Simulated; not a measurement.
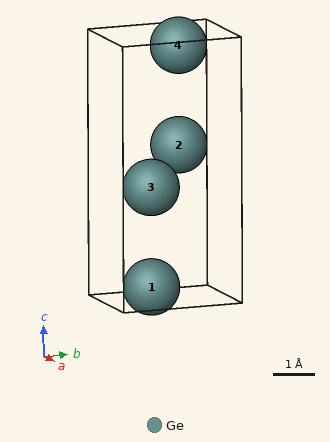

**Figure 1.** The input geometry (spheres-only view of the cell of the calculation, seen slightly off an axis; atoms are numbered from 1 in the order of the input).

## Band-structure calculation of Ge

- system: Ge (P-1, 4 atoms in the cell)
- method: DFT, PBEsol, all-electron LAPW, scalar-relativistic, no spin polarisation

The structure derives from a Materials Project entry. It belongs to a series of runs on one base structure; here: equal xy, yz and zx shear strains of -2 %. Figures and captions count atoms from 1; the log counts them from 0 in places.

The program's output:
```
LAPW: plane waves up to 9.291 Å⁻¹, error target 1.0e-3 eV per atom; small_component_spin mean_spin; Ge in spheres of 1.206 Å, 22 of its electrons in bands, Dirac shells [] (how accurate: hamiltonian.pseudopotentials.lapw.basis_error, Limitations)
Engine: dft, x86_64-unknown-linux-gnu
Pseudopotentials: kind: all_electron
Pseudopotential: Ge, LAPW, valence charge 22, lapw/all_electron/scalar/gaussian/Ge, Koelling and Harmon's equation, gaussian nucleus
Functional definition: PBEsol
  exchange = pbesol_x
  correlation = pbesol_c
Crystal: 4 atoms, lattice volume = 91.306 Å³
Basis set: ecut = 328.9185019641386 eV, 1235 PW (Γ), exchange–correlation at level 2
Bands: 53, of which v1, the nominal top of the filled ones, is band 44 counted from 1 (43 counted from 0)
Symmetry: 2 space group operations
Space group: P-1 (ITA 2), of the structure as read, at distance tolerance 4.5e-5 Å
k-points: 364 of 726
Non-local potential: Ge, projectors of the file, none
Initial density: superposition of atomic densities (chi_scale 0.1, normalization cell)
Initial wavefunctions: plane waves of lowest kinetic energy (no species holds an atomic orbital)
Functional: x = pbesol(κ = 0.804, μ = 0.12345679012345678), c = pbesol(β = 0.046)
iter 1 solved again at ethr=9.16e-4 eV; its pass at ethr=1.00e-1 eV (dr2=8.06e-1 eV) is discarded
SCF iter   1: F=—  HF=-228299.505687 eV  |F-HF|=—  |Δ(HF+E_count)|=         —  Δρ=2.87e-2  dr2=8.11e-1  ethr=9.16e-4  ⟨swp⟩=2.1  Hψ=118368  notcnv=0
preconditioner: auto → Kerker (q_TF=auto, 2.712 Å⁻¹)  [metal: Δε(μ)=0.037 eV  Ē_g=23.744 eV  σ=0.050 eV  W_gap=0.18  n_scr=34 (ndim 8)  ℏωp=29.1 eV  f_vac=0.087  D(μ)=0.12/eV (n_scr^D=0)]
SCF iter   2: F=—  HF=-228299.405217 eV  |F-HF|=—  |Δ(HF+E_count)|=   1.00e-1  Δρ=2.00e-2  dr2=4.87e-1  ethr=9.16e-4  ⟨swp⟩=2.0  Hψ=53946  notcnv=0
SCF iter   3: F=—  HF=-228299.345371 eV  |F-HF|=—  |Δ(HF+E_count)|=   5.98e-2  Δρ=6.88e-3  dr2=8.98e-2  ethr=5.53e-4  ⟨swp⟩=2.0  Hψ=57159  notcnv=0
SCF iter   4: F=—  HF=-228299.273369 eV  |F-HF|=—  |Δ(HF+E_count)|=   7.20e-2  Δρ=3.90e-3  dr2=2.77e-2  ethr=1.02e-4  ⟨swp⟩=2.0  Hψ=53921  notcnv=0  defer=1
SCF iter   5: F=—  HF=-228299.270808 eV  |F-HF|=—  |Δ(HF+E_count)|=         —  Δρ=1.41e-3  dr2=2.92e-3  ethr=3.15e-5  ⟨swp⟩=2.0  Hψ=56688  notcnv=0
the basis was enlarged: its passes take 278.6 KiB over the memory plan, 1 of 1 planned eigensolver slots
iter 6 solved again at ethr=2.78e-7 eV; its pass at ethr=3.32e-6 eV (dr2=2.45e-4 eV) is discarded
SCF iter   6: F=—  HF=-228299.272954 eV  |F-HF|=—  |Δ(HF+E_count)|=   2.15e-3  Δρ=4.29e-4  dr2=2.45e-4  ethr=2.78e-7  ⟨swp⟩=2.0  Hψ=95788  notcnv=0
SCF iter   7: F=—  HF=-228299.273291 eV  |F-HF|=—  |Δ(HF+E_count)|=   3.37e-4  Δρ=1.19e-4  dr2=2.04e-5  ethr=2.78e-7  ⟨swp⟩=3.0  Hψ=56861  notcnv=0
SCF iter   8: F=—  HF=-228299.273315 eV  |F-HF|=—  |Δ(HF+E_count)|=   2.46e-5  Δρ=4.15e-5  dr2=2.93e-6  ethr=2.32e-8  ⟨swp⟩=3.0  Hψ=56706  notcnv=0
SCF iter   9: F=—  HF=-228299.273316 eV  |F-HF|=—  |Δ(HF+E_count)|=   9.25e-7  Δρ=1.31e-5  dr2=2.02e-7  ethr=3.33e-9  ⟨swp⟩=3.0  Hψ=56834  notcnv=0
SCF iter  10: F=—  HF=-228299.273316 eV  |F-HF|=—  |Δ(HF+E_count)|=   2.47e-9  Δρ=7.88e-6  dr2=7.16e-8  ethr=2.29e-10  ⟨swp⟩=3.0  Hψ=54949  notcnv=0
SCF iter  11: F=-228299.273316 eV  HF=-228299.273316 eV  |F-HF|=3.12e-8  |Δ(HF+E_count)|=   3.04e-8  Δρ=4.80e-6  dr2=2.82e-8  ethr=8.14e-11  ⟨swp⟩=3.0  Hψ=55205  notcnv=0
SCF 1 converged in 11 iterations: F = -228299.273316 eV  dr2 = 2.82e-8
```

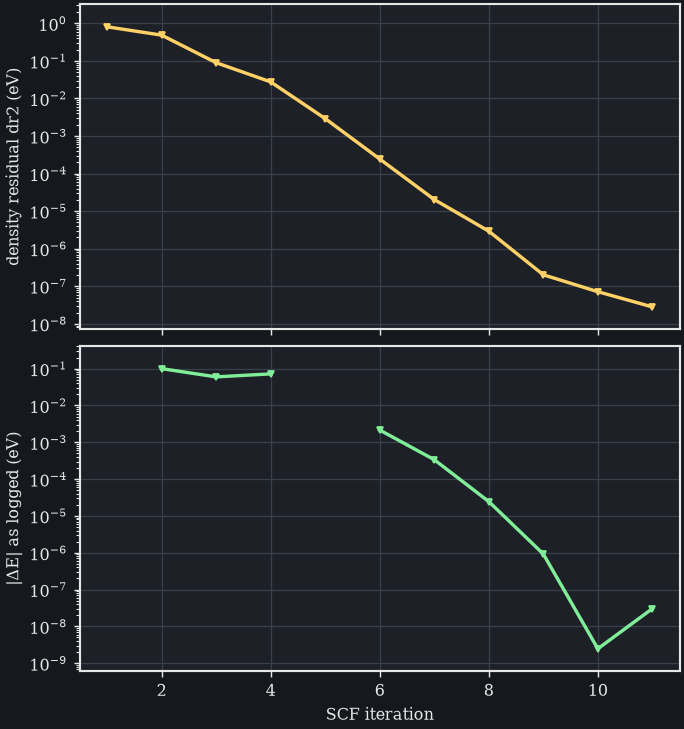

**Figure 2.** Convergence of the self-consistent field: density residual dr2 and size of the energy change against the SCF iteration. The residual falls at every step.

```
NSCF: frozen V_eff on 41 k-points
SCF converged after 11 iterations
Free energy (F): -228299.273316 eV
Harris-Foulkes:  -228299.273316 eV  (|F-HF|=3.12e-8)
Internal energy: -228299.271949 eV  (E = F + TS)
E sigma→0 (E₀):  -228299.272633 eV
Entropy (-TS):   -0.001368 eV (-0.342 meV/atom)
Fermi energy:    9.803114 eV
--- Per-component energies (eV) ---
  E_band       = -4184.701924
  E_kinetic    = 233062.544581
  E_xc         = -8512.133754
  E_electrostatic = -452849.682776  (all electrons and nuclei)
  E_smearing   = -0.001368  (= −TS)
  E_closure    = 0.000000  (closes the sum)
  E_atoms      = -228279.676078  (free atoms, spherical and without spin; not in F)
  Σ components = -228299.273316   (vs F -228299.273316, Δ=0.00e0)
  Basis errors (estimates in eV, not in F): energy 4.3e-4 per atom: plane waves 4.0e-4 (2.3e-4 summed), levels above the bands 1.8e-63, relativity 1.3e-8, radial functions 3.3e-5, core shells 8.2e-11; eigenvalues (radial functions only) 3.6e-7; not estimated: angular momenta, meshes, grids; target (lapw.basis_error) 1.0e-3; muffin-tin radii Ge 1.206 Å
--- Forces (eV/Å), atoms counted from 1 ---
  atom   1  Ge    -0.03567752     0.11344909     0.00258178
  atom   2  Ge     0.27389031     0.12382949     0.01171274
  atom   3  Ge    -0.27389031    -0.12382949    -0.01171274
  atom   4  Ge     0.03567752    -0.11344909    -0.00258178
  max |Σ_I F_I| component: 1.39e-17 eV/Å
--- Stress (GPa, compression-positive) ---
        0.082298       1.366271       0.968820
        1.366271       0.066288       0.967935
        0.968820       0.967935      -0.102878
  P = ⅓ Tr σ = 0.0152 GPa (0.152 kbar)
--- Band table (eV; the first three rows and the last of 364) ---
  k-point 0: bands = ["-153.6654", "-153.6644", "-153.6636", "-153.6627", "-100.9796", "-100.9786", "-100.9778", "-100.9768", "-100.9748", "-100.9746", "-100.9717", "-100.9714", "-100.9704", "-100.9677", "-100.9650", "-100.9641", "-15.1161", "-15.1018", "-15.0809", "-15.0644", "-15.0613", "-15.0566", "-15.0446", "-15.0428", "-14.9943", "-14.9899", "-14.8701", "-14.8649", "-14.8539", "-14.8424", "-14.8419", "-14.8216", "-14.8174", "-14.8145", "-14.7926", "-14.7793", "-3.0122", "-0.9646", "2.1506", "8.2603", "8.3403", "9.6069", "9.6353", "9.7263", "9.8745", "9.9624", "11.9341", "12.1275", "12.5057", "14.2164", "14.4168", "15.7417", "16.9822"]
  k-point 1: bands = ["-153.6654", "-153.6645", "-153.6636", "-153.6627", "-100.9796", "-100.9787", "-100.9778", "-100.9768", "-100.9748", "-100.9746", "-100.9717", "-100.9714", "-100.9704", "-100.9677", "-100.9650", "-100.9641", "-15.1143", "-15.1000", "-15.0834", "-15.0664", "-15.0646", "-15.0568", "-15.0393", "-15.0384", "-14.9976", "-14.9937", "-14.8673", "-14.8627", "-14.8533", "-14.8436", "-14.8424", "-14.8280", "-14.8135", "-14.8109", "-14.7942", "-14.7811", "-2.9285", "-1.2311", "2.5862", "8.0724", "8.3360", "8.4144", "9.6896", "9.7285", "9.7697", "10.9067", "12.1112", "12.2950", "12.6070", "14.0233", "14.2232", "16.0009", "17.2354"]
  k-point 2: bands = ["-153.6654", "-153.6645", "-153.6635", "-153.6627", "-100.9794", "-100.9789", "-100.9779", "-100.9766", "-100.9748", "-100.9746", "-100.9718", "-100.9715", "-100.9703", "-100.9677", "-100.9650", "-100.9642", "-15.1096", "-15.0960", "-15.0889", "-15.0756", "-15.0631", "-15.0580", "-15.0292", "-15.0282", "-15.0060", "-15.0033", "-14.8605", "-14.8572", "-14.8513", "-14.8468", "-14.8445", "-14.8363", "-14.8101", "-14.8024", "-14.7984", "-14.7861", "-2.6806", "-1.7637", "3.6216", "6.4717", "8.5457", "8.6218", "9.3095", "9.3802", "9.9949", "10.8971", "12.5204", "12.6994", "13.5681", "13.7079", "13.7702", "16.5027", "16.9177"]
  k-point 363: bands = ["-153.6648", "-153.6642", "-153.6639", "-153.6632", "-100.9800", "-100.9792", "-100.9784", "-100.9757", "-100.9751", "-100.9737", "-100.9729", "-100.9707", "-100.9697", "-100.9676", "-100.9650", "-100.9647", "-15.1245", "-15.1149", "-15.1064", "-15.0928", "-15.0488", "-15.0173", "-14.9927", "-14.9807", "-14.9630", "-14.9415", "-14.9187", "-14.9135", "-14.9094", "-14.8770", "-14.8627", "-14.8492", "-14.7951", "-14.7829", "-14.7732", "-14.7653", "-1.2118", "0.4826", "1.3491", "3.2817", "5.3929", "6.3906", "7.5936", "7.7306", "10.8337", "11.3457", "12.9357", "13.2091", "14.3452", "15.1349", "17.4232", "17.8337", "18.0720"]
```

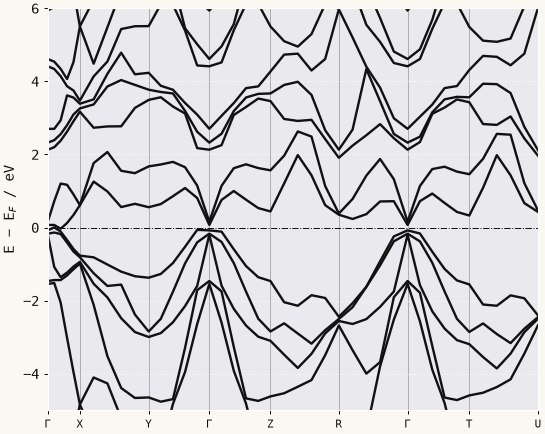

**Figure 3.** Band structure along Γ–X–Y–Γ–Z–R–Γ–T–U, with energies from the Fermi level.

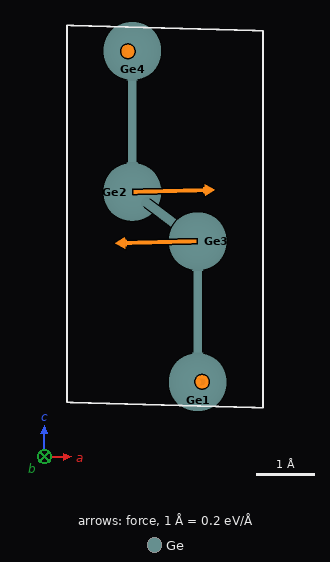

**Figure 4.** Forces on the atoms as orange arrows (ball-and-stick view of the cell of the calculation, along the b axis; atoms are numbered from 1 in the order of the input). The largest act on Ge2, Ge3 (0.30 eV/Å); Ge1, Ge4 (0.12 eV/Å). The geometry is not a stationary point of this energy.

The run was set up as follows.

The input:
```yaml
crystal:
  lattice:
    - [3.9975858431, -0.0399758584, -0.0399758584]
    - [-2.0334130305, 3.4819988232, -0.0146321797]
    - [-0.0659937795, -0.0659937795, 6.59937795]
  atoms:
    - { symbol: Ge, position: [0.6666666667, 0.3333333333, 0.06290125] }
    - { symbol: Ge, position: [0.3333333333, 0.6666666667, 0.56290125] }
    - { symbol: Ge, position: [0.6666666667, 0.3333333333, 0.43709875] }
    - { symbol: Ge, position: [0.3333333333, 0.6666666667, 0.93709875] }
kpoints:
  mp_grid: { grid: [11, 11, 6] }
  band_path:
    path:
      - [0.0, 0.0, 0.0]
      - [0.0, 0.0, 0.5]
      - [-0.5, 0.5, 0.0]
      - [0.0, 0.0, 0.0]
      - [0.0, -0.5, 0.0]
      - [-0.5, 0.0, 0.5]
      - [0.0, 0.0, 0.0]
      - [-0.5, 0.0, 0.0]
      - [0.0, -0.5, 0.5]
    npoints: 5
scf:
  occupations: { method: fermi_dirac, width: 0.05 }
hamiltonian:
  xc: pbesol
  pseudopotentials: { kind: all_electron, lapw: { basis_error: 0.001 } }
output:
  forces: true
  stress: true
  eigenvalues: true
```

Command:
```bash
dft run input.yaml --threads 1 --pin off --max-ram 6144MiB --backend cpu --events-out ev --progress --plain --runs-dir out
```

Key numbers:

```json
{"quantity": "outcome", "value": "converged"}
{"quantity": "space group (tolerance 0.01 Å)", "value": "P-1 (2)"}
{"quantity": "electrons in bands", "value": "88"}
{"quantity": "free energy", "value": "−228299.2733 eV"}
{"quantity": "Fermi energy", "value": "9.803 eV"}
{"quantity": "pressure", "value": "0.02 GPa"}
{"quantity": "largest force (length of the vector)", "value": "0.301 eV/Å"}
{"quantity": "hardware", "value": "1 thread of Intel Xeon (Granite Rapids), 64 GiB of memory available, shared host"}
{"quantity": "wall time", "value": "4.2 min"}
{"quantity": "peak memory", "value": "2.6 GiB"}
```
